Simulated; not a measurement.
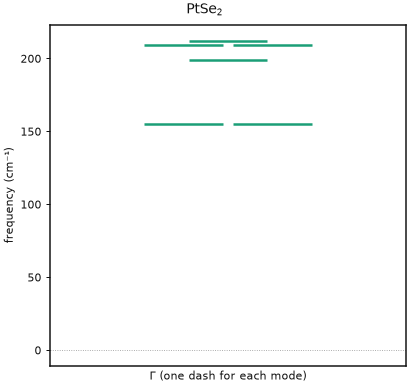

Figure. Zone-centre optical phonon frequencies (the three acoustic modes are left out) for PtSe₂, space group P-3m1 (No. 164).

No frequency is imaginary, so the structure is stable to these displacements (zone-boundary modes weren't tested here). The highest mode lies at 212.3 cm⁻¹. The optical modes lie at 155.0 (×2), 198.8, 209.2 (×2), 212.3 cm⁻¹.

Computed with an electronic-structure code: harmonic phonon frequencies at the zone centre with atoms at rest in the given cell, without the long-range term of polar modes, the three translations left out, imaginary frequencies are negative; plane waves with PAW datasets, Γ-centred k mesh. Level: PBE with D3(BJ), no spin polarisation.

- wave cutoff: 420 eV
- k mesh: 12×12×10
- occupations: Fermi–Dirac
- smearing width: 0.15 eV
- pressure: −1 GPa
- phonon method: linear response

Starting cell:
```
Pt Se
1.0
     3.77854    0.00000    0.00000
    -1.88927    3.27231    0.00000
     0.00000    0.00000    4.89328
Pt Se
1 2
Direct
  0.00000 0.00000 0.00000
  0.33333 0.66667 0.26225
  0.66667 0.33333 0.73775
```

Limits of the calculation: metal sensitive to the k mesh.

Cost: the PBE+D3(BJ) phonon run behind this took 6.2 min (wall time) on one thread of Intel Xeon Platinum 8259CL (Skylake/Cascade Lake), with a peak memory of 2.2 GiB. Launch command: `dft run input.yaml --threads 1 --pin off --max-ram 3072MiB --backend cpu --events-out ev --progress --plain --runs-dir out`. The host was shared, and the program was a development build.
